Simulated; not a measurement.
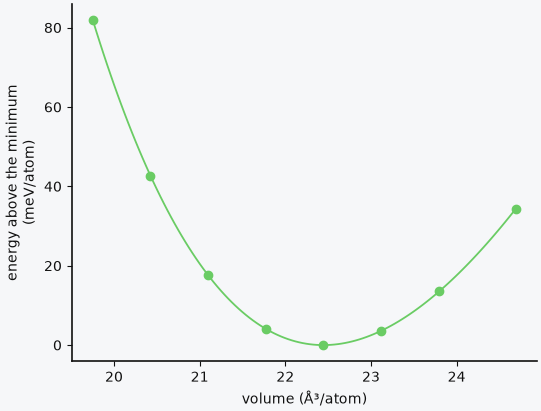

The plot gives the computed energy above the minimum against volume.

Calculation: third-order Birch-Murnaghan fit to density functional energies at scaled volumes of the given relaxed cell, shape and atoms relaxed at each volume (as far as symmetry leaves them free); energies count from the fitted minimum; plane waves with PAW datasets, Γ-centred k mesh. Level: r2SCAN, no spin polarisation.

Question: For which of these solids was it computed?
A. SiS₂, I-42d (No. 122)
B. YSi₂Os₂, I4/mmm (No. 139)
C. In₂Ag, I4/mcm (No. 140)

Answer: C, In₂Ag: energy above the minimum from 0.0 meV/atom to 81.9 meV/atom, V0 22.44 Å³/atom, B0 60.8 GPa. The others give: YSi₂Os₂, energy above the minimum from −0.1 meV/atom to 170.6 meV/atom, V0 16.69 Å³/atom, B0 173 GPa; SiS₂, energy above the minimum from 0.0 meV/atom to 35.2 meV/atom, V0 22.36 Å³/atom, B0 28.2 GPa.

Run times: 24 of the runs behind this (inputs of 5 to 6 atoms) took 37 s to 4.3 min of wall time each (median 2.8 min), on 1 to 2 threads of various AMD EPYC and Arm Neoverse processors. The hosts were shared, and the program was a development build.
